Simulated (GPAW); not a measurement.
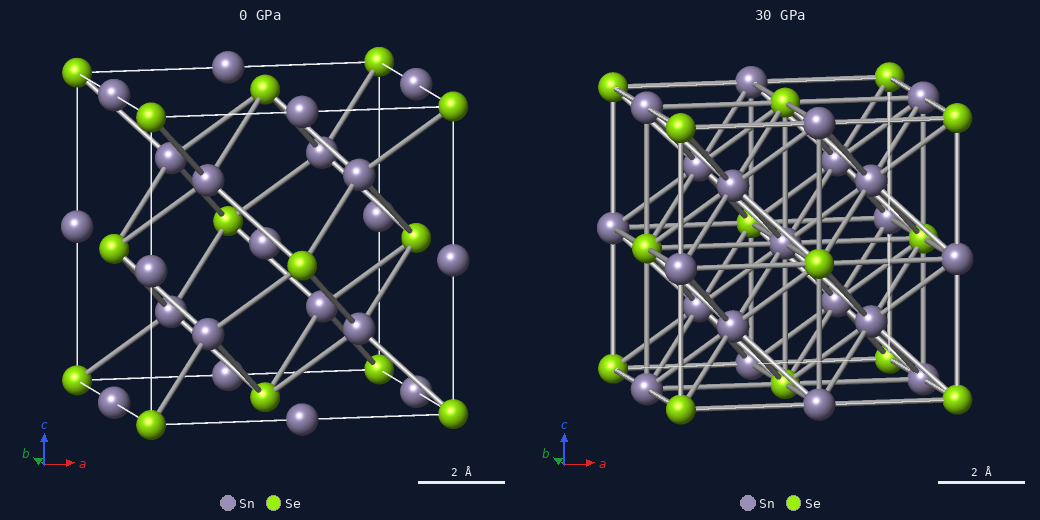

Sn3Se, D0₃ (BiF₃ or Fe₃Al type), space group Fm-3m (No. 225), relaxed (cell and atoms) under a series of hydrostatic pressures; the conventional cell is drawn at the lowest and the highest, to one scale (sticks follow a distance rule). The start was a structure listed in the Materials Project. It needn't be the stable form of this composition.

Alike in all runs: GPAW 26.7.0; functional PBEsol; potentials PAW data sets generated in the run's folder for this functional; cutoff 600 eV; k mesh 6 × 6 × 6 on the run's cell of 4 atoms; occupations fermi-dirac, width 0.05 eV; no spin polarisation; no spin-orbit coupling.

| pressure (GPa) | volume (Å³/atom) | a (Å) |
| --- | --- | --- |
| 0.0 | 24.336 | 7.302 |
| 1.9 | 23.613 | 7.229 |
| 5.0 | 22.656 | 7.130 |
| 10.0 | 21.463 | 7.003 |
| 20.0 | ? | ? |
| 30.0 | 18.651 | 6.682 |

**What equation of state do the given rows imply, and what volume does it predict for the missing row?**

The fit gives V0 = 24.33 Å³/atom, B0 = 59 GPa and B0′ = 4.9, which puts the volume at 20.0 GPa at 19.81 Å³/atom. The run gave volume 19.803 Å³/atom; a 6.817 Å.

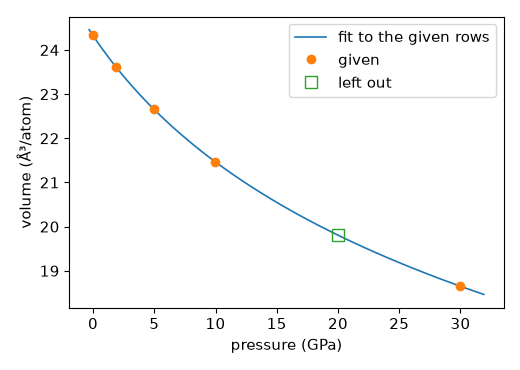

Volume against pressure, with the fit. The structure was kept in its own symmetry, so a change to another phase within this range wouldn't be seen.

Caveat: the grids may change between steps.

Run times: 6 timed runs behind this (PBEsol cell relaxation; inputs of 4 atoms) took 76 s to 1.7 min of wall time each (median 85 s), on one thread of AMD EPYC 9R45 (Zen 5). The hosts were shared with other jobs, which can slow a run.
